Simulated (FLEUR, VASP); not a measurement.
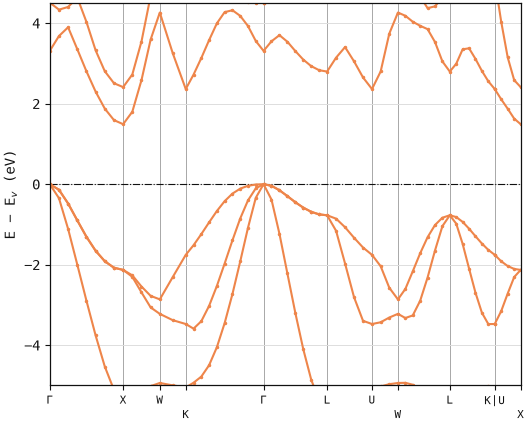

Band structure. Energies are counted from the top of the valence band. The path has few k points, so lines between them are rough.

Q: Which system does the plot belong to?
A. diamond-type C, space group Fd-3m, 2 atoms in the primitive cell (cubic a = 3.571 Å); PBE
B. zincblende AlP, space group F-43m (No. 216), 2 atoms in the primitive cell (cubic a = 5.451 Å); AM05
C. fcc Au, space group Fm-3m, 1 atom in the primitive cell (cubic a = 4.070 Å); PBE

A: B. A semiconductor. The gap along this path is 1.49 eV and indirect, from the valence-band top at Γ to the conduction-band bottom at X; the smallest direct gap is 3.31 eV, at Γ. Three bands meet at the valence-band top at Γ: it is triply degenerate (spin aside). The top valence band spans 2.9 eV and the lowest conduction band 2.8 eV. A face-centred cubic lattice: the path Γ–X–W–K–Γ–L–U–W–L–K|U–X runs through the special points of its Brillouin zone.

Computed with FLEUR MaX-R8.1 (later development tree): AM05, all-electron, no spin polarisation, no spin-orbit coupling, 8×8×8 k mesh.

LDA, GGA and most meta-GGA functionals understate gaps.
